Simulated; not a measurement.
## Nudged elastic band, with input and output: Zr₈HN₈ (part 2 of 2)

Continued. System: Zr₈HN₈ (defect cell, 17 atoms in the cell). Method: DFT PBE, scalar-relativistic, plane waves, PAW, no spin polarisation; cutoff 420 eV, 4×4×4 k-mesh, Gaussian smearing of 0.1 eV. The structure derives from a Materials Project entry. It belongs to a series of runs on one base structure; here: climbing-image band for the jump of H by 2.28 A.

Geometry of the input (Å; fractional positions):
```
4.5946  0.0000  -4.5946
0.0000  4.5946  -4.5946
4.5946  4.5946  0.0000
Zr 0.2489  0.2489  0.7489
Zr 0.2489  0.2489  0.2504
Zr 0.2489  0.7504  0.7489
Zr 0.2450  0.7507  0.2507
Zr 0.7503  0.2489  0.7490
Zr 0.7508  0.2449  0.2507
Zr 0.7508  0.7508  0.7449
Zr 0.7508  0.7508  0.2508
N  0.0064  0.4780  0.5064
N  -0.0028  0.5000  0.0000
N  0.0064  1.0064  0.5064
N  0.0064  1.0064  -0.0220
N  0.5000  0.5000  0.4972
N  0.5000  0.5000  -0.0000
N  0.4780  1.0064  0.5064
N  0.5000  0.9972  -0.0000
H  0.8743  0.8743  0.3743
```

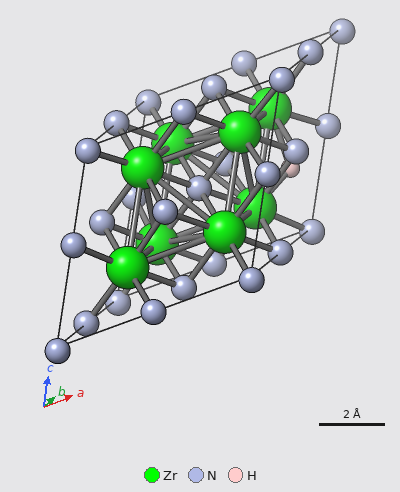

**Figure 1.** The structure as given in the input (ball-and-stick view of the cell of the calculation, seen slightly off an axis). An atom can appear more than once, as a periodic image.

Output, continued
```
  k-point 0: bands = ["-31.9729", "-31.8634", "-31.8633", "-31.8199", "-31.8193", "-31.8180", "-31.6856", "-31.6416", "-10.8092", "-10.7438", "-10.7405", "-10.7295", "-10.5591", "-10.5021", "-10.4932", "-9.9920", "-9.9849", "-9.9539", "-9.9530", "-9.9496", "-9.8920", "-9.7296", "-9.7200", "-9.7129", "-9.7095", "-9.6733", "-9.6730", "-9.6247", "-9.6238", "-9.5734", "-9.5543", "-9.5477", "1.3158", "1.8684", "1.8843", "1.9167", "3.5469", "3.5526", "3.5531", "3.5762", "9.0640", "9.9467", "9.9865", "10.0129", "11.5334", "11.8865", "11.9208", "11.9339", "11.9588", "11.9616", "11.9641", "11.9681", "12.7715", "13.0002", "13.0869", "13.4024", "14.0195", "14.1703", "14.2761", "14.4017", "14.4681", "14.4684", "14.4718", "14.4721", "14.9598", "14.9798", "15.1197", "16.3483", "17.2401", "17.2859", "18.6645", "19.1643", "19.7676", "20.3914", "20.4812", "20.5455", "20.5608", "20.6209", "20.6236", "20.6259", "20.6960", "20.6981", "20.7099", "20.7232", "20.8634", "20.9936"]
  k-point 1: bands = ["-31.9552", "-31.8727", "-31.8570", "-31.8265", "-31.8243", "-31.8167", "-31.6896", "-31.6430", "-10.7293", "-10.6645", "-10.6512", "-10.5920", "-10.5123", "-10.4561", "-10.4412", "-10.0485", "-10.0092", "-9.9937", "-9.9514", "-9.9150", "-9.8835", "-9.8225", "-9.8185", "-9.7664", "-9.7388", "-9.7100", "-9.7076", "-9.6797", "-9.6768", "-9.6556", "-9.5654", "-9.5650", "1.6204", "2.0886", "2.0975", "2.1378", "3.1997", "3.2809", "3.2878", "3.3021", "9.5286", "10.3958", "10.4595", "10.4933", "11.6849", "12.0736", "12.1333", "12.1590", "12.1874", "12.2114", "12.2407", "12.2648", "12.4779", "12.6860", "12.7562", "12.8497", "13.2103", "13.3065", "13.6891", "13.9802", "13.9931", "14.0061", "14.1190", "14.2385", "15.1893", "15.4407", "15.4644", "16.9698", "17.6062", "17.6645", "18.7016", "19.1209", "19.1704", "19.4013", "19.6432", "19.9273", "20.1876", "20.2543", "20.5789", "20.6388", "20.7281", "20.8009", "20.8180", "20.8403", "20.8700", "21.4302"]
  k-point 2: bands = ["-31.9233", "-31.8983", "-31.8417", "-31.8415", "-31.8277", "-31.8153", "-31.6935", "-31.6445", "-10.5804", "-10.5447", "-10.5173", "-10.5055", "-10.4659", "-10.4327", "-10.2425", "-10.1816", "-10.0291", "-10.0218", "-10.0216", "-10.0104", "-9.8857", "-9.8658", "-9.8589", "-9.8456", "-9.8442", "-9.8143", "-9.7977", "-9.7050", "-9.6720", "-9.6659", "-9.5777", "-9.5770", "2.2670", "2.4255", "2.5325", "2.6057", "2.6778", "2.7057", "2.7550", "2.8619", "10.2391", "11.4255", "11.4341", "11.4960", "11.6351", "11.6898", "11.7710", "11.8981", "12.2666", "12.4498", "12.5582", "12.5901", "12.5927", "12.6120", "12.6467", "12.8933", "12.9014", "12.9403", "13.0314", "13.0564", "13.1104", "13.1138", "13.1771", "13.4026", "16.1666", "16.7238", "17.0486", "17.1059", "17.2935", "17.3391", "17.9668", "18.2549", "18.4414", "18.6434", "18.7565", "18.7703", "20.4255", "20.7769", "20.9973", "21.0014", "21.1360", "21.1446", "21.2020", "21.2057", "21.2655", "21.2789"]
  k-point 35: bands = ["-31.9127", "-31.9087", "-31.8415", "-31.8414", "-31.8238", "-31.8225", "-31.6767", "-31.6587", "-10.5251", "-10.5182", "-10.5045", "-10.4726", "-10.4699", "-10.4604", "-10.2292", "-10.2106", "-10.0234", "-10.0144", "-10.0075", "-10.0055", "-9.9483", "-9.9157", "-9.8627", "-9.8624", "-9.8059", "-9.7960", "-9.7924", "-9.7912", "-9.6210", "-9.6162", "-9.6152", "-9.6102", "2.3492", "2.4230", "2.5551", "2.6323", "2.6884", "2.6960", "2.7123", "2.8145", "10.1008", "11.4812", "11.4873", "11.5121", "11.6036", "11.6042", "11.8933", "12.1020", "12.4695", "12.5018", "12.5034", "12.5282", "12.5478", "12.7521", "12.8464", "12.8637", "12.8978", "12.9506", "12.9596", "13.0512", "13.0672", "13.1809", "13.2464", "13.3582", "15.2770", "16.7903", "16.8224", "16.9739", "17.1455", "17.1922", "17.7900", "18.2095", "18.5103", "18.5653", "18.5777", "18.8229", "20.7993", "20.8847", "21.0393", "21.0609", "21.0701", "21.1430", "21.2101", "21.2110", "21.2156", "21.2286"]
this run last wrote the band of iteration 4 to [file]
--- NEB band (7 images, 4 band iterations, 161 SCF iterations) ---
  forward barrier  = 1.206383 eV
  backward barrier = 1.206383 eV
  lagrangian_above_aufbau_ev (what the smearing adds, to first order; not taken off the barriers): saddle image -0.021594 eV, end points -0.016672 and -0.016672 eV
  climbing image's point = of an order that was not read
  energies are F+E_penalty+E_count in eV, relative to image 0
  image     s (Å)  Δ vs image 0  max|band force component| (eV/Å)
      0    0.0000      0.000000                                 —
      1    0.3876      0.287543                          2.125e-2
      2    0.7751      0.896100                          2.652e-2
  *   3    1.1626      1.206383                          3.794e-2
      4    1.5501      0.896028                          2.649e-2
      5    1.9377      0.287417                          2.119e-2
      6    2.3253      0.000000                                 —
  climbing-image geometry (image 3):
  cell:  # Å, volume = 193.9870 Å³
    - [4.5945978679, 0.0, -4.5945978679]
    - [0.0, 4.5945978679, -4.5945978679]
    - [4.5945978679, 4.5945978679, 0.0]
  atoms:
    - { symbol: Zr, position: [0.2500005426283313, 0.24916084621473517, 0.749998938096138] }
    - { symbol: Zr, position: [0.24831086259165533, 0.24931546568315074, 0.25022696962637825] }
    - { symbol: Zr, position: [0.2499993993879725, 0.748003895711371, 0.7499978307691617] }
    - { symbol: Zr, position: [0.25169335016021194, 0.7478521210178097, 0.24976957112918285] }
    - { symbol: Zr, position: [0.7502272650562625, 0.2493158190997602, 0.7483098060254876] }
    - { symbol: Zr, position: [0.7500039525409383, 0.26116089753566246, 0.24999801993880955] }
    - { symbol: Zr, position: [0.7497735477854157, 0.7478528207507016, 0.7516879307138807] }
    - { symbol: Zr, position: [0.7500031350725582, 0.7360100841938664, 0.24999722169566618] }
    - { symbol: N, position: [0.0011640609160756543, 0.49698743499444165, 0.5011607241513719] }
    - { symbol: N, position: [0.0038739145470276237, 0.49858396877473005, -0.0038737519549532085] }
    - { symbol: N, position: [0.0011638393453903273, 0.9978557861813134, 0.5011604950288002] }
    - { symbol: N, position: [0.030526440326772764, 0.9985822589492938, -0.03052496052270881] }
    - { symbol: N, position: [0.49613003263468153, 0.49858389873432735, 0.503870249397196] }
    - { symbol: N, position: [0.49883916578704335, 0.5001798212280041, -0.0011632263238537943] }
    - { symbol: N, position: [0.46947138157876644, 0.9985830615250434, 0.5305284847653967] }
    - { symbol: N, position: [0.4988386698826318, 0.9993124834567116, -0.001163714242306102] }
    - { symbol: H, position: [0.7499859580082645, 0.9985871156490772, 0.25001331100635127] }
```

The last band as extended XYZ (Å, eV, eV/Å)
```
17
Lattice="4.5946 0.0000 -4.5946 0.0000 4.5946 -4.5946 4.5946 4.5946 0.0000" Properties=species:S:1:pos:R:3:forces:R:3 image=0 energy=-36584.70578
Zr    4.5848    4.5848   -2.2874    0.0040   0.0036  -0.0044
Zr    2.2942    2.2942   -2.2874   -0.0041  -0.0046  -0.0048
Zr    4.5848    6.8887   -4.5913    0.0039  -0.0041   0.0035
Zr    2.2776    4.6013   -4.5749    0.0017  -0.0014  -0.0011
Zr    6.8886    4.5849   -4.5912   -0.0030   0.0029   0.0028
Zr    4.6015    2.2773   -4.5747   -0.0034   0.0036  -0.0028
Zr    6.8718    6.8718   -6.8990    0.0042   0.0045   0.0047
Zr    4.6016    4.6015   -6.8989   -0.0036  -0.0033   0.0040
N     2.3561    4.5228   -2.2255    0.0057  -0.0057   0.0057
N    -0.0130    2.2973   -2.2843    0.0030  -0.0031  -0.0033
N     2.3561    6.9506   -4.6534    0.0056   0.0057  -0.0056
N    -0.0717    4.5228   -4.6534   -0.0056  -0.0054  -0.0054
N     4.5816    4.5816   -4.5946    0.0030   0.0028   0.0028
N     2.2973    2.2973   -4.5946   -0.0028  -0.0031   0.0027
N     4.5228    6.9507   -6.8201   -0.0062   0.0059   0.0058
N     2.2973    4.5816   -6.8789   -0.0028   0.0027  -0.0032
H     5.7367    5.7369   -8.0339    0.0003  -0.0010  -0.0012
17
Lattice="4.5946 0.0000 -4.5946 0.0000 4.5946 -4.5946 4.5946 4.5946 0.0000" Properties=species:S:1:pos:R:3:forces:R:3 image=1 energy=-36584.41823
Zr    4.6010    4.5930   -2.2957   -0.0520   0.0232  -0.0233
Zr    2.3059    2.2939   -2.2876   -0.0507   0.0034   0.0034
Zr    4.6010    6.8804   -4.5831   -0.0519  -0.0232   0.0231
Zr    2.2851    4.5986   -4.5776   -0.1402   0.0488   0.0488
Zr    6.9004    4.5850   -4.5912   -0.0506  -0.0035  -0.0035
Zr    4.5854    2.3055   -4.6028   -0.0768  -0.0907   0.0908
Zr    6.8797    6.8748   -6.8959   -0.1401  -0.0486  -0.0486
Zr    4.5854    4.5734   -6.8707   -0.0768   0.0907  -0.0906
N     2.3382    4.5631   -2.2659    0.0061  -0.0612   0.0613
N    -0.0082    2.2890   -2.2926   -0.1159   0.0450   0.0450
N     2.3382    6.9103   -4.6131    0.0061   0.0612  -0.0612
N    -0.0615    4.4757   -4.7005   -0.1822   0.0761   0.0761
N     4.5864    4.5899   -4.5863   -0.1158  -0.0450  -0.0450
N     2.2917    2.2999   -4.5972   -0.0489   0.0132  -0.0133
N     4.5330    6.9978   -6.7730   -0.1822  -0.0760  -0.0761
N     2.2917    4.5790   -6.8763   -0.0489  -0.0133   0.0132
H     5.3683    5.7368   -8.0339    1.3205   0.0000   0.0000
17
Lattice="4.5946 0.0000 -4.5946 0.0000 4.5946 -4.5946 4.5946 4.5946 0.0000" Properties=species:S:1:pos:R:3:forces:R:3 image=2 energy=-36583.80968
Zr    4.6007    4.5925   -2.2952   -0.0305   0.0329  -0.0329
Zr    2.3012    2.2933   -2.2883   -0.0393  -0.0146  -0.0146
Zr    4.6007    6.8810   -4.5837   -0.0304  -0.0328   0.0327
Zr    2.3019    4.5875   -4.5887   -0.0874   0.0227   0.0227
Zr    6.8958    4.5856   -4.5906   -0.0392   0.0145   0.0145
Zr    4.5826    2.3322   -4.6295   -0.1276  -0.0750   0.0751
Zr    6.8965    6.8859   -6.8849   -0.0873  -0.0226  -0.0226
Zr    4.5826    4.5467   -6.8440   -0.1276   0.0750  -0.0749
N     2.3165    4.5815   -2.2842   -0.0457  -0.0059   0.0059
N    -0.0007    2.2801   -2.3015   -0.0912   0.0359   0.0359
N     2.3165    6.8920   -4.5947   -0.0457   0.0059  -0.0059
N    -0.0335    4.4527   -4.7235   -0.2058   0.0097   0.0097
N     4.5939    4.5988   -4.5774   -0.0912  -0.0359  -0.0359
N     2.2875    2.2967   -4.5940   -0.0634   0.0112  -0.0112
N     4.5611    7.0208   -6.7500   -0.2058  -0.0096  -0.0096
N     2.2875    4.5822   -6.8795   -0.0634  -0.0112   0.0112
H     4.9853    5.7368   -8.0340    1.3815  -0.0001  -0.0001
17
Lattice="4.5946 0.0000 -4.5946 0.0000 4.5946 -4.5946 4.5946 4.5946 0.0000" Properties=species:S:1:pos:R:3:forces:R:3 image=3 energy=-36583.49939
Zr    4.5946    4.5907   -2.2934    0.0000   0.0379  -0.0379
Zr    2.2906    2.2952   -2.2864   -0.0114  -0.0090  -0.0090
Zr    4.5946    6.8827   -4.5854    0.0001  -0.0378   0.0377
Zr    2.3040    4.5837   -4.5925    0.0113   0.0090   0.0090
Zr    6.8852    4.5837   -4.5925   -0.0113   0.0089   0.0089
Zr    4.5946    2.3486   -4.6459   -0.0001  -0.0176   0.0177
Zr    6.8986    6.8898   -6.8810    0.0114  -0.0090  -0.0090
Zr    4.5946    4.5303   -6.8276    0.0000   0.0177  -0.0176
N     2.3080    4.5861   -2.2888   -0.0033   0.0086  -0.0085
N     0.0000    2.2730   -2.3086    0.0000   0.0120   0.0120
N     2.3080    6.8874   -4.5901   -0.0033  -0.0085   0.0086
N     0.0000    4.4478   -4.7283    0.0000  -0.0141  -0.0141
N     4.5946    4.6059   -4.5703    0.0000  -0.0120  -0.0120
N     2.2866    2.2928   -4.5901    0.0033  -0.0086   0.0085
N     4.5946    7.0257   -6.7451    0.0000   0.0142   0.0142
N     2.2866    4.5861   -6.8834    0.0033   0.0085  -0.0086
H     4.5946    5.7368   -8.0340    0.0000  -0.0002   0.0000
17
Lattice="4.5946 0.0000 -4.5946 0.0000 4.5946 -4.5946 4.5946 4.5946 0.0000" Properties=species:S:1:pos:R:3:forces:R:3 image=4 energy=-36583.80975
Zr    4.5885    4.5925   -2.2952    0.0305   0.0329  -0.0329
Zr    2.2927    2.2913   -2.2903    0.0873  -0.0227  -0.0227
Zr    4.5885    6.8810   -4.5837    0.0306  -0.0327   0.0327
Zr    2.2934    4.5855   -4.5906    0.0392   0.0146   0.0146
Zr    6.8873    4.5875   -4.5886    0.0874   0.0226   0.0226
Zr    4.6066    2.3322   -4.6295    0.1276  -0.0750   0.0751
Zr    6.8880    6.8879   -6.8829    0.0393  -0.0146  -0.0146
Zr    4.6066    4.5467   -6.8440    0.1276   0.0750  -0.0749
N     2.3071    4.5822   -2.2849    0.0634  -0.0112   0.0112
N     0.0007    2.2801   -2.3015    0.0912   0.0359   0.0359
N     2.3071    6.8913   -4.5940    0.0634   0.0112  -0.0112
N     0.0335    4.4527   -4.7235    0.2057   0.0096   0.0096
N     4.5953    4.5988   -4.5774    0.0912  -0.0359  -0.0359
N     2.2781    2.2974   -4.5947    0.0457   0.0059  -0.0059
N     4.6281    7.0208   -6.7500    0.2058  -0.0096  -0.0096
N     2.2781    4.5815   -6.8788    0.0457  -0.0059   0.0059
H     4.2039    5.7368   -8.0340   -1.3816  -0.0001   0.0000
17
Lattice="4.5946 0.0000 -4.5946 0.0000 4.5946 -4.5946 4.5946 4.5946 0.0000" Properties=species:S:1:pos:R:3:forces:R:3 image=5 energy=-36584.41836
Zr    4.5882    4.5930   -2.2957    0.0520   0.0232  -0.0232
Zr    2.3095    2.2803   -2.3013    0.1401  -0.0486  -0.0486
Zr    4.5882    6.8804   -4.5831    0.0521  -0.0230   0.0230
Zr    2.2887    4.5849   -4.5912    0.0506  -0.0034  -0.0034
Zr    6.9041    4.5986   -4.5776    0.1401   0.0486   0.0486
Zr    4.6038    2.3055   -4.6028    0.0766  -0.0908   0.0908
Zr    6.8833    6.8885   -6.8822    0.0507   0.0034   0.0034
Zr    4.6038    4.5734   -6.8707    0.0767   0.0907  -0.0906
N     2.3029    4.5790   -2.2817    0.0489  -0.0133   0.0133
N     0.0082    2.2890   -2.2926    0.1158   0.0450   0.0451
N     2.3029    6.8945   -4.5972    0.0489   0.0133  -0.0133
N     0.0616    4.4757   -4.7005    0.1821   0.0760   0.0760
N     4.6028    4.5899   -4.5863    0.1158  -0.0451  -0.0450
N     2.2564    2.3157   -4.6131   -0.0062   0.0612  -0.0612
N     4.6562    6.9978   -6.7730    0.1822  -0.0760  -0.0760
N     2.2564    4.5631   -6.8605   -0.0062  -0.0613   0.0613
H     3.8208    5.7368   -8.0340   -1.3203   0.0000  -0.0001
17
Lattice="4.5946 0.0000 -4.5946 0.0000 4.5946 -4.5946 4.5946 4.5946 0.0000" Properties=species:S:1:pos:R:3:forces:R:3 image=6 energy=-36584.70578
Zr    4.6044    4.5848   -2.2874   -0.0036   0.0040  -0.0044
Zr    2.3174    2.2772   -2.3044   -0.0045   0.0042   0.0047
Zr    4.6043    6.8886   -4.5912   -0.0029  -0.0030   0.0028
Zr    2.3005    4.5848   -4.5913    0.0041   0.0039   0.0035
Zr    6.9119    4.6015   -4.5747   -0.0036  -0.0034  -0.0028
Zr    4.5879    2.2776   -4.5749    0.0014   0.0017  -0.0012
Zr    6.8950    6.8888   -6.8820    0.0046  -0.0041  -0.0048
Zr    4.5877    4.6016   -6.8989    0.0033  -0.0036   0.0040
N     2.2973    4.5816   -2.2843    0.0031   0.0030  -0.0033
N     0.0130    2.2973   -2.2843   -0.0027  -0.0028  -0.0032
N     2.2973    6.8919   -4.5946    0.0031  -0.0028   0.0027
N     0.0718    4.5229   -4.6534    0.0054  -0.0056  -0.0054
N     4.6076    4.5816   -4.5946   -0.0028   0.0030   0.0028
N     2.2386    2.3561   -4.6534   -0.0057   0.0056  -0.0056
N     4.6664    6.9507   -6.8201    0.0057   0.0057   0.0057
N     2.2385    4.5228   -6.8201   -0.0059  -0.0062   0.0058
H     3.4523    5.7367   -8.0339    0.0010   0.0003  -0.0012
```

Results in brief

- outcome: converged
- highest image above the start: 1.206 eV
- highest image above the end: 1.206 eV
- electrons treated: 137
- wall time: 14 min (CPU time 39 min)
- peak memory: 2.8 GiB

Remarks

The cell holds an odd number of electrons but the run has no spin polarisation. The order of the saddle point was not checked.

Hardware used: 4 threads of Arm Neoverse N1. The host was shared, and the program was a development build.
